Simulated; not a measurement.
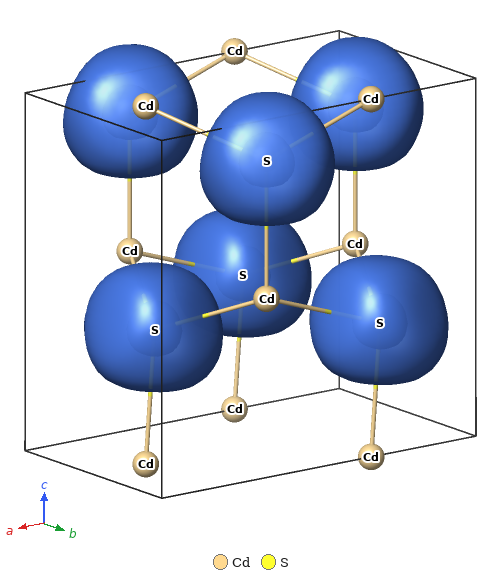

Figure 1: CdS. Isosurface of the ELF at 0.65 (blue), seen at an oblique angle. Only the valence region is drawn (cores and ρ < 0.01 e/Å³ removed). Sticks mark near contacts.

Space group Cm; changed on purpose from its base cell (atom 3 (S) moved by (-0.200, -0.100) A along y and z); not relaxed (largest force 0.8 eV/Å); computed pressure about 3 GPa in this cell.

Theory: DFT PBE, scalar-relativistic, plane waves, PAW.

In a PAW calculation such maps are meaningful between the atoms, not at the nuclei.

Where are the electrons localised?

At this value the surface marks out four regions wrapped around S (the valence shell of each), counted in one cell of 8 atoms. Any copies at cell faces, edges or corners count once.

Values along some short contacts:
Cd–S (2.46 Å): the ELF peaks at about 0.90 in the valence shell of S, 0.8 Å from its nucleus, and is about 0.35 at the midpoint. Cd–S (2.51 Å): the ELF peaks at about 0.90 in the valence shell of S, 0.8 Å from its nucleus, and is about 0.30 at the midpoint.

Does the calculation give a band gap?

It is gapped, with a Kohn–Sham gap of 1.2 eV at the computed k-points, an upper bound to the gap of this method.

The PBE single point behind this (4 atoms in its input) needed 53 s (wall time) on one thread of Arm Neoverse V1, with a peak memory of 0.58 GiB. The command was `dft run input.yaml --threads 1 --pin off --max-ram 2560MiB --backend cpu --events-out ev --progress --plain --runs-dir out`. The host was shared, and the program was a development build.
